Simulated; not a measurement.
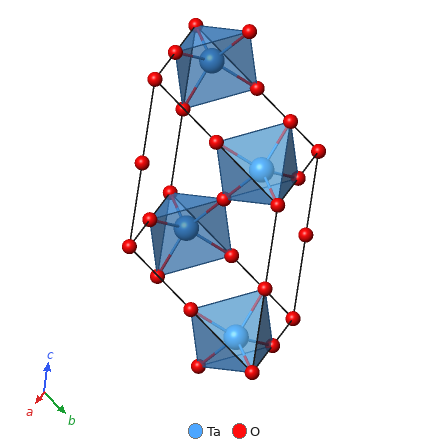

System: Ta₂O₅, space group I4/mmm (No. 139). The picture shows the cell.

The given structure:
```yaml
crystal:
  lattice:
    - [-2.62037, 2.62037, 4.79144]
    - [2.62037, -2.62037, 4.79144]
    - [2.62037, 2.62037, -4.79144]
  atoms:
    - { symbol: Ta, position: [0.19664, 0.19664, 0.00000] }
    - { symbol: Ta, position: [0.80336, 0.80336, 0.00000] }
    - { symbol: O, position: [0.00000, 0.00000, 0.00000] }
    - { symbol: O, position: [0.50000, 0.00000, 0.00000] }
    - { symbol: O, position: [0.00000, 0.50000, 0.00000] }
    - { symbol: O, position: [0.00000, 0.00000, 0.50000] }
    - { symbol: O, position: [0.50000, 0.50000, 0.50000] }
```

Computed with an electronic-structure code: all atoms of one element of a crystal moved along a line, all else fixed, by plane-wave density functional theory with PAW datasets, free energies less that of the undisturbed cell; scalar-relativistic. Level: PBEsol, no spin polarisation.

wave cutoff 420 eV; k mesh 8×8×8; occupations Gaussian; smearing width 0.05 eV; k shift (0, 0, 0) (mesh steps); start relaxed; moved element O; direction (0, 0, 1) (Cartesian unit vector).

The points at displacement −0.075, −0.025, 0.05 and 0.1 follow from computed ones by symmetry.

Describe the result: the energy change against displacement. The displacement takes the values −0.1000, −0.0750, −0.0500, −0.0250, 0.0000, 0.0125, 0.0250, 0.0375, 0.0500, 0.0625, 0.0750, 0.0875, 0.1000 Å.

The energy rises on both sides of the starting structure, which is therefore the lowest of these points. The energy change is 0.2652 eV/cell at displacement −0.1000 Å and 0.2652 eV/cell at 0.1000 Å; the lowest computed point is at displacement 0.0000 Å (0.0000 eV/cell), and no other minimum shows. The harmonic force constant k (E = k x²/2 near the start) is 51.2 eV/Å².

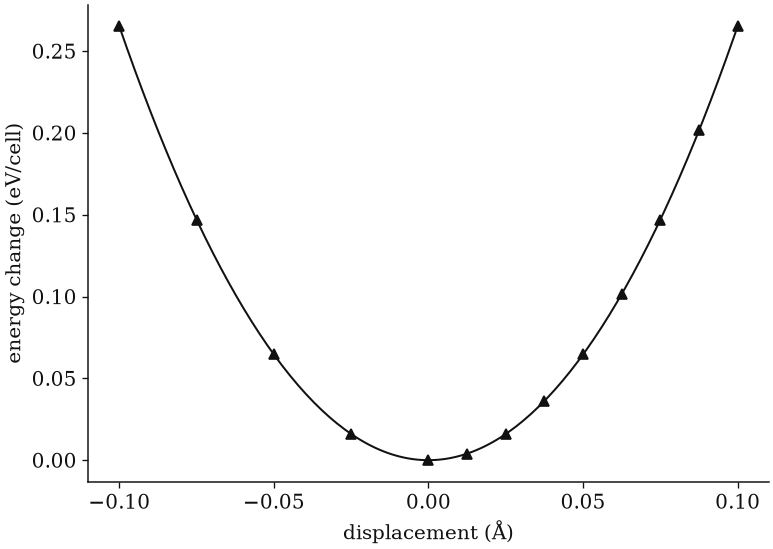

Timing: 9 of the runs behind this (PBEsol single point; inputs of 7 atoms) needed 3.9 to 20 s of wall time each (median 3.9 s), on 2 threads of AMD EPYC 9R45 (Zen 5) or Arm Neoverse N1. Launch command: `dft run input.yaml --threads 2 --pin off --max-ram 5120MiB --backend cpu --events-out ev --progress --plain --runs-dir out`. The hosts were shared, and the program was a development build.
